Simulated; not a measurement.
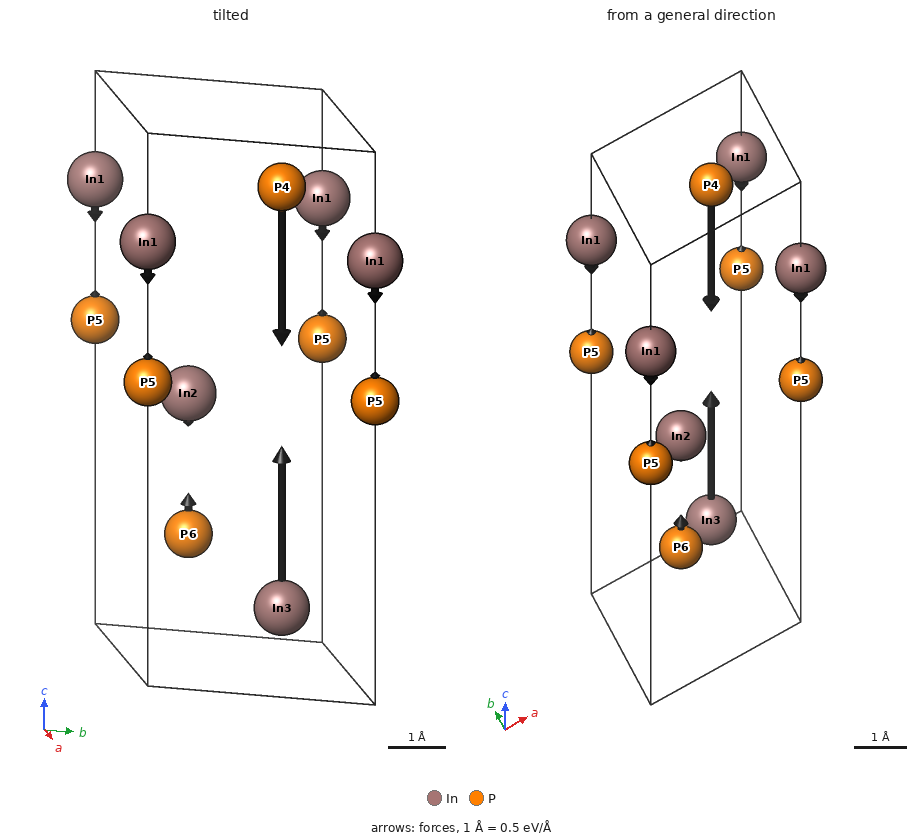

The figure gives a spheres-only picture of the atoms, viewed slightly off an axis and from a general direction. The edges of the simulation cell are marked. The arrows are the computed forces on the atoms.

System: InP. The numbers come from DFT r2SCAN, scalar-relativistic, plane waves, PAW, using a kinetic-energy cutoff of 500 eV, k-grid 7×7×3, Gaussian smearing of 0.05 eV, no spin polarisation.

**Are the forces small enough to call this converged?**

No. The atoms still feel forces of up to about 1.3 eV/Å, far above a usual threshold of 0.01 to 0.03 eV/Å.

**Find the atom with the largest force.**

In3 and P4, about 1.3 eV/Å.

Provenance: a structure as deposited in the Crystallography Open Database. The cell was then strained or its atoms displaced on purpose. It was the input of a calculation with the program.

Cost: the r2SCAN single point behind this (6 atoms in its input) took 10 s (wall time) on 2 threads of Intel Xeon Platinum 8175M (Skylake/Cascade Lake), with a peak memory of 0.73 GiB. The host was shared, so the time is rough. The program was a development build.
